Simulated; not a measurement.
One cell, run at 11 values of the k-point mesh.
Al$_{2}$Ru (I4/mmm, 3 atoms in the cell); DFT r2SCAN, scalar-relativistic, plane waves, PAW; cutoff 500 eV, Gaussian smearing of 0.1 eV.
ΔE is the free energy less its value at the densest setting, 26×26×26.
Dashed lines or grey bands mark the tolerance: 1 meV/atom.
On logarithmic panels, open markers lie below the reference value and filled ones above.
Values: 1×1×1, 4×4×4, 6×6×6, 8×8×8, 10×10×10, 12×12×12, 14×14×14, 16×16×16, 18×18×18, 20×20×20 and 26×26×26.

### How do the results converge (to 1 meV/atom)?

The free energy is within 1 meV/atom of the densest setting's value from 8×8×8 on. It is off by 470 meV/atom at 1×1×1, 21 meV/atom at 4×4×4 and 2.1 meV/atom at 6×6×6. The system is metallic at this level.

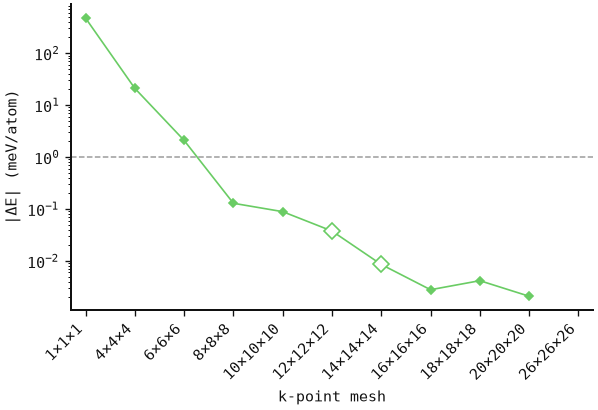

Timing: 11 timed runs behind this (r2SCAN single point) took 2 to 85 s of wall time each (median 12 s), on one thread of Intel Xeon 6975P-C (Granite Rapids) or Intel Xeon Platinum 8259CL (Skylake/Cascade Lake). Shared hosts; development build.
